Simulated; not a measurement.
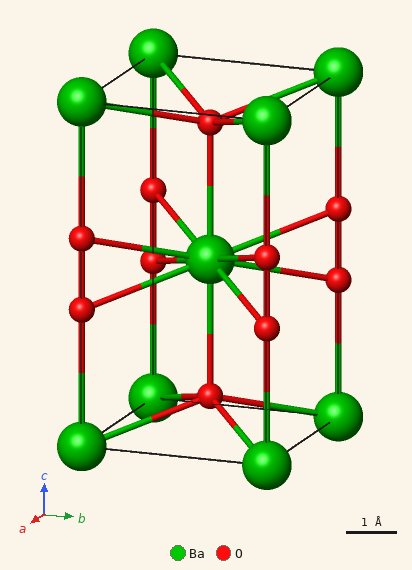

The crystal in a ball-and-stick representation, seen slightly off an axis. The wireframe shows the conventional unit cell.

BaO2, space group I4/mmm (No. 139), a = 4.035 Å, b = 4.035 Å, c = 7.261 Å, α = 90.00°, β = 90.00°, γ = 90.00°. It derives from a structure listed in the Materials Project. The cell was then strained or its atoms displaced on purpose. A calculation with the program used it as input.

This one geometry was computed with an electronic-structure code (DFT, plane waves, PAW) at three levels of theory: PBE, r2SCAN and HSE06. It was relaxed with r2SCAN and then strained.

> Which level gives the highest pressure at this volume, and what does that say about its equilibrium volume?

Highest: PBE (-7.0 GPa), which points to the largest equilibrium volume. Lowest, with the smallest volume: r2SCAN (-8.9 GPa) and HSE06 (-9.2 GPa). Levels within 0.5 GPa of each other can't be told apart.

> How does the band gap change with the level of theory?

PBE: a gap of 2.20 eV, direct; r2SCAN: a gap of 2.59 eV, direct; HSE06: a gap of 3.69 eV, direct.

> Collect the results in a table.

| level | cutoff (eV) | k-mesh of the run's cell | gap (eV) | pressure (GPa) |
| --- | --- | --- | --- | --- |
| PBE | 420 | 10×10×10 | 2.20 | -7.0 |
| r2SCAN | 500 | 10×10×10 | 2.59 | -8.9 |
| HSE06 | 420 | 6×6×6 | 3.69 | -9.2 |

Gaps are taken on the k-mesh, the band path or extra points of each run.

Wall times with 3 atoms in the input: PBE single point, 2.3 s; r2SCAN single point, 6.4 s; HSE06 single point, 97 s. They ran on 4 threads of Arm Neoverse V2. Launch command: `dft run input.yaml --threads 4 --pin off --max-ram 4608MiB --backend cpu --events-out ev --progress --plain --runs-dir out`. Each time covers all that its run computed. The hosts were shared, so the times are rough. The program was a development build.
